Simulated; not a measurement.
Single-point calculation of Ga$_{24}$As$_{24}$H (part 1 of 2)

System: Ga$_{24}$As$_{24}$H (defect cell, 49 atoms in the cell).
Method: DFT PBE, scalar-relativistic, plane waves, PAW, spin-polarised.

The structure derives from a Materials Project entry.

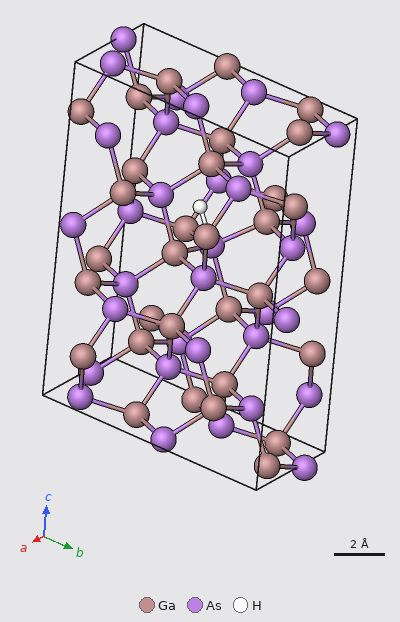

*The structure as given in the input (ball-and-stick view of the cell of the calculation, seen slightly off an axis). An atom can appear more than once, as a periodic image.*

**Summary**

| quantity | value |
| --- | --- |
| outcome | converged |
| electrons treated | 673 |
| free energy | −207369.6347 eV |
| Fermi energy | 8.570 eV |
| gap on the k-point mesh | 0.12 eV |
| net moment of the cell | 0.98 μB |
| integrated absolute moment | 1.06 μB |
| largest force (length of the vector) | 0.027 eV/Å |
| hardware | 8 threads of Arm Neoverse V2, 24 GiB of memory available, shared host |
| wall time | 4 min (CPU time 31 min) |
| peak memory | 12 GiB |

**Input**
```yaml
crystal:
  lattice:
    - [5.990386, -3.458551, 6.586109]
    - [-5.990386, 3.458551, 6.586109]
    - [-5.990386, -10.375652, -6.586108]
  atoms:
    - { symbol: Ga, position: [0.1664148681, 0.8326454462, -0.0017888795] }
    - { symbol: Ga, position: [0.6667074738, 0.3330279342, -0.001688088] }
    - { symbol: Ga, position: [0.8323805874, 0.9991797731, 0.8312809307] }
    - { symbol: Ga, position: [0.3341409136, 0.500166489, 0.8302051899] }
    - { symbol: Ga, position: [0.4986607862, 0.1699107246, 0.664342457] }
    - { symbol: Ga, position: [0.9995793038, 0.6654241516, 0.6654511427] }
    - { symbol: Ga, position: [0.1522624918, 0.323113934, 0.4941624153], spin: 0.2 }
    - { symbol: Ga, position: [0.6655726052, 0.8331805131, 0.497453024] }
    - { symbol: Ga, position: [0.8310670235, 0.5002917974, 0.3302106099] }
    - { symbol: Ga, position: [0.3320221928, 0.9979344686, 0.3317289896] }
    - { symbol: Ga, position: [0.498177868, 0.6657418495, 0.1644801815] }
    - { symbol: Ga, position: [0.9995035072, 0.164427118, 0.1630224211] }
    - { symbol: Ga, position: [0.084158679, 0.4174390865, 0.0003549853] }
    - { symbol: Ga, position: [0.5855025536, 0.9175993072, 0.0022542326] }
    - { symbol: Ga, position: [0.7492752341, 0.5833631297, 0.8315414054] }
    - { symbol: Ga, position: [0.2511420367, 0.0837099184, 0.8329099695] }
    - { symbol: Ga, position: [0.4184500999, 0.7595622704, 0.6709287123] }
    - { symbol: Ga, position: [0.918838208, 0.2483631497, 0.6686559401] }
    - { symbol: Ga, position: [0.0814500613, 0.9139302552, 0.4976087563] }
    - { symbol: Ga, position: [0.5912899361, 0.4121225501, 0.4971133781], spin: 0.2 }
    - { symbol: Ga, position: [0.7485303601, 0.0811546068, 0.3322907936] }
    - { symbol: Ga, position: [0.2534408479, 0.5805322224, 0.3376200793], spin: 0.11 }
    - { symbol: Ga, position: [0.4153264527, 0.2491175113, 0.1642282196] }
    - { symbol: Ga, position: [0.9175170397, 0.7484363413, 0.1656691443] }
    - { symbol: As, position: [0.3542186739, 0.0191622429, -0.0011327557] }
    - { symbol: As, position: [0.8535496397, 0.519715175, -0.001558015] }
    - { symbol: As, position: [0.022344421, 0.1860734031, 0.8349333283] }
    - { symbol: As, position: [0.5221695223, 0.6907625455, 0.8352212429] }
    - { symbol: As, position: [0.6905377646, 0.3525556263, 0.665877184] }
    - { symbol: As, position: [0.1847412234, 0.8543564179, 0.665665] }
    - { symbol: As, position: [0.3652043793, 0.508640005, 0.5216566981], spin: 0.2 }
    - { symbol: As, position: [0.8540764286, 0.0204711688, 0.4998321578] }
    - { symbol: As, position: [0.021494794, 0.6840182248, 0.3322724322] }
    - { symbol: As, position: [0.5183219976, 0.1836849277, 0.3299228619] }
    - { symbol: As, position: [0.6881399999, 0.8517457436, 0.1672271159] }
    - { symbol: As, position: [0.1875346478, 0.3536180828, 0.1674959526] }
    - { symbol: As, position: [0.2693705201, 0.6026331246, -0.0028015247] }
    - { symbol: As, position: [0.7692641071, 0.1029131576, -0.0022015186] }
    - { symbol: As, position: [0.9362029139, 0.7700069601, 0.8317256757] }
    - { symbol: As, position: [0.4370019501, 0.2706185733, 0.8316701094] }
    - { symbol: As, position: [0.6032240469, 0.9397625685, 0.6642859937] }
    - { symbol: As, position: [0.1016466352, 0.4352326643, 0.665278756] }
    - { symbol: As, position: [0.2676492664, 0.1007127004, 0.4975582804] }
    - { symbol: As, position: [0.7711307646, 0.6044097915, 0.4978748742] }
    - { symbol: As, position: [0.9297373675, 0.2676237014, 0.3266611381] }
    - { symbol: As, position: [0.4352787954, 0.7679114879, 0.3314889329] }
    - { symbol: As, position: [0.6015352751, 0.4362806048, 0.164027012] }
    - { symbol: As, position: [0.1030470416, 0.9353926017, 0.1648050921] }
    - { symbol: H, position: [0.4213584602, 0.4554509904, 0.6286482018], spin: 0.11 }
magnetization:
  spin_polarized: true
basis:
  ecutwfc: 420
  fft_grid_basis: typed
kpoints:
  mp_grid: { grid: [2, 2, 2] }
hamiltonian:
  xc: pbe
  pseudopotentials: { kind: paw }
scf:
  occupations: { method: gaussian, width: 0.05 }
output:
  forces: true
  stress: false
  eigenvalues: true
  bader: true
  write_density: true
  volumetric_format: npy
  populations: true
```

Command:
```bash
dft run input.yaml --threads 8 --pin off --max-ram 16384MiB --backend cpu --events-out ev --progress --plain --runs-dir out
```

**The program's output**
```
Engine: dft, aarch64-unknown-linux-gnu
Pseudopotentials: kind: paw
Pseudopotential: Ga, paw, valence charge 13, recommended cutoff 420 eV (normal), Ga.paw
Pseudopotential: As, paw, valence charge 15, recommended cutoff 420 eV (normal), As.paw
Pseudopotential: H, paw, valence charge 1, recommended cutoff 420 eV (normal), H.paw
Functional definition: PBE
  parameter kappa = 0.804
  parameter beta = 0.06672455060314922
  exchange = pbe_x(kappa = kappa, mu = beta*pi^2/3)
  correlation = pbe_c(beta = beta)
Crystal: 49 atoms, lattice volume = 1091.611 Å³
Basis set: ecut = 420 eV, 21217 PW (Γ), exchange–correlation on 128×128×192 points (8 copies of the dense FFT grid, shifted against one another)
Bands: 405, of which v1, the nominal top of the filled ones, is band 337 counted from 1 (336 counted from 0)
Symmetry: 1 space group operations
Space group: P1 (ITA 1), of the structure as read, at distance tolerance 1.0e-4 Å
Magnetic group: BNS 1.1 (UNI 1), of the structure as read, at distance tolerance 1.0e-4 Å
k-points: 8
Non-local potential: Ga, projectors of the file, l = 0: 2, l = 1: 2, l = 2: 3, l = 3: 1
Non-local potential: As, projectors of the file, l = 0: 2, l = 1: 2, l = 2: 3, l = 3: 1
Non-local potential: H, projectors of the file, l = 0: 2, l = 1: 1
PAW form: soft (Blöchl's): semilocal exchange-correlation on the pseudo side does not see the compensation charge
PAW one-centre angular grid: Ga, 590 points (default); XC on 64 Gauss nodes
PAW one-centre angular grid: As, 590 points (default); XC on 64 Gauss nodes
PAW one-centre angular grid: H, 110 points (default); XC on 64 Gauss nodes
Initial density: superposition of atomic densities (chi_scale 0.1, normalization cell)
Starting moments: Σ|m| = 0.82 μB on 5 of 49 sites
Initial wavefunctions: pseudopotential atomic-orbital guess
Functional: x = pbe(κ = 0.804, μ = 0.2195149727645171), c = pbe(β = 0.06672455060314922)
iter 1 solved again at ethr=2.37e-3 eV; its pass at ethr=3.10e-3 eV (dr2=1.60e1 eV) is discarded
SCF iter   1: F=—  HF=-207373.035989 eV  |F-HF|=—  |Δ(HF+E_count)|=         —  Δρ=1.90e-2 (↑1.88e-2 ↓1.90e-2)  dr2=1.59e1  dr2_m=2.38e-1  M=0.407 μB ∫|m|=0.421 μB  β_m=0.30  ethr=2.37e-3  ⟨swp⟩=1.2  Hψ=32573  notcnv=0
preconditioner: auto → Kerker (q_TF=auto, 2.517 Å⁻¹)  [metal: Δε(μ)=0.017 eV  Ē_g=14.017 eV  σ=0.050 eV  W_gap=0.19  n_scr=300 (ndim 8)  ℏωp=23.4 eV  f_vac=0.014  D(μ)=10.15/eV (n_scr^D=32)]
spin=Collinear: Kerker preconditioning applied to the charge; magnetization (m = ρ↑ − ρ↓) channel mixes plain (no charge-response kernel on spin).
SCF iter   2: F=—  HF=-207371.390679 eV  |F-HF|=—  |Δ(HF+E_count)|=    1.65e0  Δρ=1.48e-2 (↑1.46e-2 ↓1.48e-2)  dr2=9.50e0  dr2_m=1.20e-1  M=0.478 μB ∫|m|=0.495 μB  β_m=0.30  ethr=2.37e-3  ⟨swp⟩=2.0  Hψ=7379  notcnv=0
SCF iter   3: F=—  HF=-207369.595672 eV  |F-HF|=—  |Δ(HF+E_count)|=    1.80e0  Δρ=4.16e-3 (↑3.77e-3 ↓4.16e-3)  dr2=6.69e-1  dr2_m=6.07e-2  M=0.547 μB ∫|m|=0.567 μB  β_m=0.30  ethr=1.41e-3  ⟨swp⟩=3.4  Hψ=12255  notcnv=0  defer=14
SCF iter   4: F=—  HF=-207369.493729 eV  |F-HF|=—  |Δ(HF+E_count)|=   1.02e-1  Δρ=2.99e-3 (↑2.99e-3 ↓2.80e-3)  dr2=2.72e-1  dr2_m=3.20e-2  M=0.644 μB ∫|m|=0.669 μB  β_m=0.30  ethr=9.94e-5  ⟨swp⟩=2.9  Hψ=12128  notcnv=0  defer=820
SCF iter   5: F=—  HF=-207369.571780 eV  |F-HF|=—  |Δ(HF+E_count)|=   7.81e-2  Δρ=2.01e-3 (↑2.01e-3 ↓1.80e-3)  dr2=8.60e-2  dr2_m=1.81e-2  M=0.745 μB ∫|m|=0.775 μB  β_m=0.30  ethr=4.05e-5  ⟨swp⟩=2.0  Hψ=6865  notcnv=0  defer=820
SCF iter   6: F=—  HF=-207369.602387 eV  |F-HF|=—  |Δ(HF+E_count)|=   3.06e-2  Δρ=1.33e-3 (↑1.33e-3 ↓1.30e-3)  dr2=2.03e-2  dr2_m=1.11e-2  M=0.832 μB ∫|m|=0.869 μB  β_m=0.30  ethr=1.28e-5  ⟨swp⟩=2.0  Hψ=9100  notcnv=0  defer=820
SCF iter   7: F=—  HF=-207369.620040 eV  |F-HF|=—  |Δ(HF+E_count)|=   1.77e-2  Δρ=9.09e-4 (↑9.09e-4 ↓8.41e-4)  dr2=3.34e-3  dr2_m=6.91e-3  M=0.885 μB ∫|m|=0.929 μB  β_m=0.30  ethr=3.01e-6  ⟨swp⟩=2.0  Hψ=10976  notcnv=0  defer=820
SCF iter   8: F=—  HF=-207369.625644 eV  |F-HF|=—  |Δ(HF+E_count)|=   5.60e-3  Δρ=7.09e-4 (↑7.09e-4 ↓6.40e-4)  dr2=1.68e-3  dr2_m=4.30e-3  M=0.917 μB ∫|m|=0.969 μB  β_m=0.30  ethr=4.96e-7  ⟨swp⟩=2.0  Hψ=10772  notcnv=0  defer=820
SCF iter   9: F=—  HF=-207369.628886 eV  |F-HF|=—  |Δ(HF+E_count)|=   3.24e-3  Δρ=5.26e-4 (↑5.26e-4 ↓5.17e-4)  dr2=5.75e-4  dr2_m=2.63e-3  M=0.935 μB ∫|m|=0.994 μB  β_m=0.30  ethr=2.49e-7  ⟨swp⟩=2.0  Hψ=10899  notcnv=0  defer=820
Mixer restart at iter 9: flushing history
spin-set hold released at iteration 9 (site moments contracting): the magnetisation degrees of freedom join the quasi-Newton model from the next iteration; the mixer history was flushed
SCF iter  10: F=—  HF=-207369.630699 eV  |F-HF|=—  |Δ(HF+E_count)|=   1.81e-3  Δρ=4.24e-4 (↑4.24e-4 ↓4.02e-4)  dr2=5.76e-4  dr2_m=1.65e-3  M=0.951 μB ∫|m|=1.015 μB  β_m=0.65  ethr=8.55e-8  ⟨swp⟩=2.6  Hψ=10886  notcnv=0  defer=820
preconditioner: auto → Resta (q_TF=auto, 2.517 Å⁻¹)  ε∞=3.6  [insulator: Δε(μ)=0.080 eV  Ē_g=14.430 eV  σ=0.050 eV  W_gap=0.73  n_scr=300 (ndim 8)  ℏωp=23.4 eV  f_vac=0.075  D(μ)=2.40/eV (n_scr^D=2)  ε∞_Penn≈3.6]
spin=Collinear: Resta preconditioning applied to the charge; magnetization (m = ρ↑ − ρ↓) channel mixes plain (no charge-response kernel on spin).
SCF iter  11: F=—  HF=-207369.634226 eV  |F-HF|=—  |Δ(HF+E_count)|=   3.53e-3  Δρ=1.00e-4 (↑8.89e-5 ↓1.00e-4)  dr2=1.08e-4  dr2_m=6.44e-5  M=0.978 μB ∫|m|=1.064 μB  β_m=0.64  ethr=8.55e-8  ⟨swp⟩=3.0  Hψ=12263  notcnv=0  defer=820
SCF iter  12: F=—  HF=-207369.634364 eV  |F-HF|=—  |Δ(HF+E_count)|=   1.39e-4  Δρ=3.82e-5 (↑3.62e-5 ↓3.82e-5)  dr2=1.74e-5  dr2_m=1.11e-5  M=0.982 μB ∫|m|=1.072 μB  β_m=0.77  ethr=1.61e-8  ⟨swp⟩=2.8  Hψ=10939  notcnv=0  defer=820
SCF iter  13: F=—  HF=-207369.634747 eV  |F-HF|=—  |Δ(HF+E_count)|=   3.83e-4  Δρ=1.54e-5 (↑1.54e-5 ↓1.43e-5)  dr2=4.94e-6  dr2_m=1.27e-6  M=0.983 μB ∫|m|=1.074 μB  β_m=0.69  ethr=2.59e-9  ⟨swp⟩=2.2  Hψ=11868  notcnv=0  defer=970
SCF iter  14: F=—  HF=-207369.634749 eV  |F-HF|=—  |Δ(HF+E_count)|=   1.34e-6  Δρ=4.48e-6 (↑4.48e-6 ↓4.25e-6)  dr2=4.70e-7  dr2_m=1.24e-7  M=0.983 μB ∫|m|=1.075 μB  β_m=0.76  ethr=7.34e-10  ⟨swp⟩=2.0  Hψ=10895  notcnv=0  defer=970
SCF iter  15: F=—  HF=-207369.634749 eV  |F-HF|=—  |Δ(HF+E_count)|=   6.91e-7  Δρ=1.41e-6 (↑1.27e-6 ↓1.41e-6)  dr2=6.37e-8  dr2_m=8.07e-9  M=0.983 μB ∫|m|=1.076 μB  β_m=0.84  ethr=1.49e-11  ⟨swp⟩=7.5  Hψ=34651  notcnv=0
SCF iter  16: F=—  HF=-207369.634749 eV  |F-HF|=—  |Δ(HF+E_count)|=   8.45e-8  Δρ=6.98e-7 (↑6.98e-7 ↓5.84e-7)  dr2=1.40e-8  dr2_m=1.90e-9  M=0.983 μB ∫|m|=1.076 μB  β_m=0.77  ethr=9.46e-12  ⟨swp⟩=4.0  Hψ=21114  notcnv=0
SCF iter  17: F=-207369.634749 eV  HF=-207369.634749 eV  |F-HF|=7.86e-10  |Δ(HF+E_count)|=   8.03e-9  Δρ=2.28e-7 (↑2.28e-7 ↓2.10e-7)  dr2=1.74e-9  dr2_m=2.02e-10  M=0.983 μB ∫|m|=1.076 μB  ethr=2.09e-12  ⟨swp⟩=3.1  Hψ=17310  notcnv=0
SCF 1 converged in 17 iterations: F = -207369.634749 eV  dr2 = 1.74e-9
  greatest PAW one-centre occupation: 0.999 electrons in one spin orbital (limit 2), on the As atom at site 30 (counted from 0), in its partial waves of l = 2
```

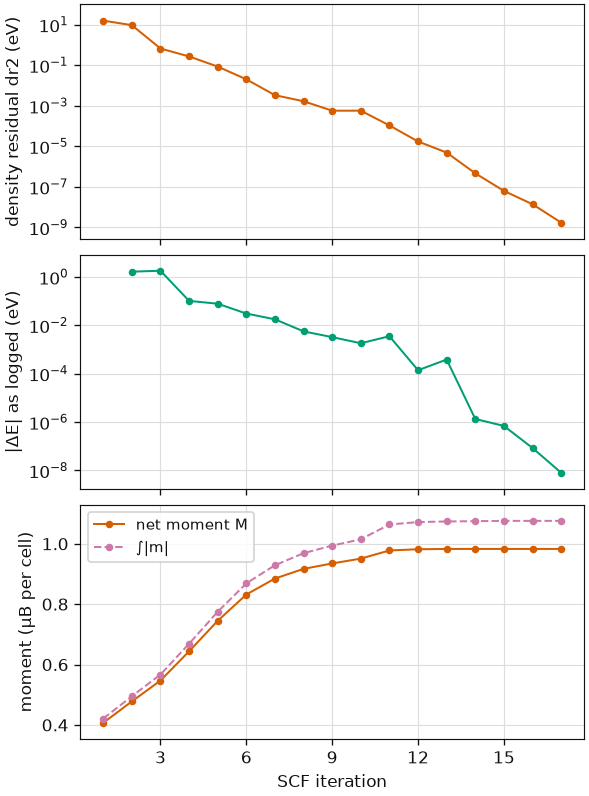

*Convergence of the self-consistent field: density residual dr2, size of the energy change and magnetic moment against the SCF iteration.*

The residual falls almost steadily, with no more than small rises. The net moment goes from 0.4 to 1.0 μB per cell.

```
SCF converged after 17 iterations
Magnetization: 0.9833 μB (336.9917 up, 336.0083 down)
Absolute magnetization: 1.0589 μB (∫|ρ↑−ρ↓|, with the PAW one-centre terms)
Spin contamination: 0.0057 ħ² per cell (⟨S²⟩ above its minimum at these occupations)
Per-site moments (μB) at R_I (Å): [(0.0006890407720834703, 1.0098996570317234), (0.0011684037261113411, 1.0100202297093053), (0.0009142243948102444, 1.0097335977115622), (0.002009830891618105, 1.0103717086662138), (0.0017839727657398923, 1.0099118847283792), (0.001458972713887954, 1.0097567920624586), (0.013362610772012833, 1.0012747532473774), (0.000603712439266402, 1.009167855725273), (0.0006759010092766367, 1.0086066995725504), (0.005354183237589724, 1.0094316224061102), (0.004910189129092576, 1.0091269286535374), (0.0006703915200325177, 1.0083083216182052), (0.008151949127315873, 1.0100559635031119), (0.005022422811092046, 1.005480427384727), (0.002137254349582266, 1.0117622791221534), (0.0015948441066155742, 1.0073411575806166), (0.009427393988633107, 1.005527163994326), (0.004884215588499688, 1.0044295541986794), (0.000289669143259823, 1.0086054936918576), (0.01100341267579309, 1.0062088306118282), (0.001768429629101187, 1.006415374868508), (0.10500334056583957, 1.0141934101358159), (0.001018873234478625, 1.0082595652109323), (0.009327554053416643, 1.0100406363190615), (0.0030827330952833847, 1.0082595652109323), (0.003843141729862631, 1.0100406363190615), (0.009291257255492038, 1.0072287216616902), (0.004338021014907942, 1.005480427384727), (0.004608663933412175, 1.0044295541986794), (0.002906211880685345, 1.005527163994326), (0.005471041342642718, 0.675866362348782), (0.0027794652371327983, 1.0097716549257756), (0.021351739762836407, 1.0086054936918576), (0.00639334644940244, 1.0062088306118282), (0.013005899072579562, 1.006415374868508), (0.02065843761556322, 1.0086793493596011), (0.004579177865596865, 1.0098996570317234), (0.0020589983289432305, 1.0083083216182052), (0.0009411098279299777, 1.0097335977115622), (0.0005909090951859538, 1.0099118847283792), (0.00527382901263744, 1.0102156959106923), (0.0035138019391375264, 1.0096735057922974), (0.0021119437408610646, 1.0094316224061102), (0.002728146089068617, 1.009083086297797), (0.00378934692706276, 1.0012747532473774), (0.024860304873110542, 1.009167855725273), (0.0006911615570190672, 1.0086066995725504), (0.0013754596852043435, 1.0100178938760929), (0.10782349218033255, 0.675866362348782)]
Free energy (F): -207369.634749 eV
Harris-Foulkes:  -207369.634749 eV  (|F-HF|=7.86e-10)
Internal energy: -207369.633461 eV  (E = F + TS)
E sigma→0 (E₀):  -207369.634105 eV
Entropy (-TS):   -0.001288 eV (-0.026 meV/atom)
Fermi energy:    8.569858 eV
--- Per-component energies (eV) ---
  E_band       = -7528.994618
  E_kinetic    = 5278.517876
  E_local      = -94325.313443  (includes V_loc(G=0)·N_el)
  E_nonlocal   = -5896.934884
  E_hartree    = 47517.654939
  E_xc         = -3571.281524
  E_vxc        = -3310.170686  (∫ρ·V_xc dr)
  E_paw        = -91783.361087  (= ΣΔE_a)
  E_vpaw       = -4310.397192  (= ΣTr[D̂ρ^β])
  E_aug_tail   = -0.003962  (compensation charges beyond the density's cutoff)
  E_ewald      = -64588.911376
  E_smearing   = -0.001288  (= −TS)
  E_closure    = -0.000000  (closes the sum)
  Σ components = -207369.634749   (vs F -207369.634749, Δ=0.00e0)
--- Forces (eV/Å), atoms counted from 1 ---
  atom   1  Ga    -0.00051682    -0.00095528    -0.00467165
  atom   2  Ga    -0.00020342     0.00188770     0.00429570
  atom   3  Ga     0.00235415    -0.00116228    -0.00264058
  atom   4  Ga     0.00684559    -0.00437132     0.00591610
  atom   5  Ga    -0.00732619     0.00322325     0.00414509
  atom   6  Ga    -0.00089543    -0.00076061    -0.00067985
  atom   7  Ga     0.00260439     0.01527153    -0.01390897
  atom   8  Ga    -0.00214813    -0.00108086     0.00387550
  atom   9  Ga    -0.00158512     0.00019672    -0.00024793
  atom  10  Ga    -0.00409472     0.00521894     0.00097950
  atom  11  Ga     0.00423066     0.00479147    -0.00171502
  atom  12  Ga     0.00172766    -0.00189495     0.00003519
  atom  13  Ga    -0.00764965     0.00087967     0.00150061
  atom  14  Ga     0.00235102     0.00527677     0.00283655
  atom  15  Ga    -0.00280191     0.00074441     0.00065648
  atom  16  Ga     0.00309946    -0.00007586     0.00129419
  atom  17  Ga    -0.00410727    -0.00571687     0.00025825
  atom  18  Ga    -0.00406281     0.00251044     0.00183455
  atom  19  Ga    -0.00232512    -0.00240523    -0.00497183
  atom  20  Ga     0.00782631    -0.00247709     0.00382958
  atom  21  Ga    -0.00551227     0.00616163     0.00038526
  atom  22  Ga    -0.00014563     0.01846609     0.00213727
  atom  23  Ga     0.00399263    -0.00011940    -0.00468201
  atom  24  Ga     0.00915215     0.00220607     0.00348312
  atom  25  As    -0.00277535     0.00048743    -0.00028384
  atom  26  As    -0.00070339    -0.00156282    -0.00814034
  atom  27  As     0.00129073    -0.00286201    -0.00599899
  atom  28  As     0.00912123     0.00082788    -0.01153413
  atom  29  As    -0.00363029     0.00337478    -0.01261658
  atom  30  As     0.00217869     0.00098711    -0.00255304
  atom  31  As    -0.00212923    -0.01612967     0.02106134
  atom  32  As     0.00230802     0.00159677     0.00320692
  atom  33  As    -0.00762809     0.00471726    -0.00453192
  atom  34  As     0.00965918    -0.01012058     0.00364966
  atom  35  As    -0.00585721    -0.00861202    -0.00263779
  atom  36  As     0.00861840     0.01126244     0.00070226
  atom  37  As    -0.00432826    -0.00234112     0.00363947
  atom  38  As     0.00236059    -0.00551503     0.00265322
  atom  39  As     0.00038635     0.00178694     0.00001656
  atom  40  As     0.00129180    -0.00036723    -0.00089078
  atom  41  As     0.01218125     0.00087350     0.00094517
  atom  42  As     0.00319373    -0.00020488     0.00461880
  atom  43  As    -0.00513345    -0.00234131     0.00315715
  atom  44  As    -0.00296258     0.00383715    -0.00326398
  atom  45  As    -0.00264751    -0.00306056    -0.00238203
  atom  46  As    -0.00186939    -0.00149619     0.01308613
  atom  47  As    -0.00169067    -0.00031650    -0.00165461
  atom  48  As    -0.00066018     0.00120269    -0.00318563
  atom  49  H     -0.01138387    -0.02182805    -0.00100699
  max |Σ_I F_I| component: 1.09e-5 eV/Å
--- Band table (eV; the first three rows and the last of 16) ---
```
